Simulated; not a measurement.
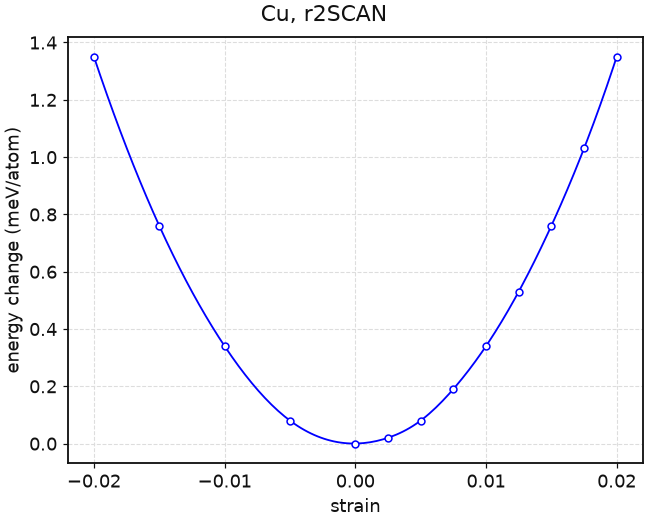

The plot gives the computed energy change against strain for Cu, space group I4/mmm (No. 139).

Structure:
```
CELL_PARAMETERS angstrom
-1.44279 1.44279 1.37608
1.44279 -1.44279 1.37608
1.44279 1.44279 -1.37608
ATOMIC_POSITIONS crystal
Cu 0.00000 0.00000 0.00000
```

Computed with an electronic-structure code: homogeneous strain of a crystal along one Voigt pattern with engineering shear, fractional coordinates fixed, by plane-wave density functional theory with PAW datasets, free energies less that of the undisturbed cell, pressure positive in compression; scalar-relativistic. Level: r2SCAN, no spin polarisation.

wave cutoff 500 eV; k mesh 24×24×24; occupations Gaussian; smearing width 0.15 eV; k shift (0, 0, 0) (mesh steps); start as given; strain pattern (0, 0, 0, 1, 0, 0) (xx yy zz yz xz xy with engineering shear).

The points at strain −0.015, −0.005, 0.01 and 0.02 follow from computed ones by symmetry.

From this curve and the settings, what does the calculation give for the tensile stress summed over the strain pattern and pressure at the same points?

The tensile stress summed over the strain pattern rises from −1.898 GPa at strain −0.0200 to 1.898 GPa at 0.0200, and changes sign near 0.0000. The pressure goes from 0.364 GPa at strain −0.0200 to 0.364 GPa at 0.0200, not monotonically, with a low of 0.285 GPa at 0.0000.

```
 strain  tensile stress summed over the strain pattern (GPa)  pressure (GPa)
-0.0200                                               -1.898           0.364
-0.0150                                               -1.416           0.330
-0.0100                                               -0.940           0.305
-0.0050                                               -0.469           0.290
 0.0000                                                0.000           0.285
 0.0025                                                0.234           0.287
 0.0050                                                0.469           0.290
 0.0075                                                0.704           0.297
 0.0100                                                0.940           0.305
 0.0125                                                1.178           0.316
 0.0150                                                1.416           0.330
 0.0175                                                1.656           0.346
 0.0200                                                1.898           0.364
```

Note: reference crystal is not relaxed.

Cost: 9 of the runs behind this (r2SCAN single point) took 15 to 90 s of wall time each (median 78 s), on one thread of Arm Neoverse V1 or Intel Xeon at 2.7 GHz. Launch command: `dft run input.yaml --threads 1 --pin off --max-ram 2560MiB --backend cpu --events-out ev --progress --plain --runs-dir out`. The hosts were shared with other jobs. The program was a development build.
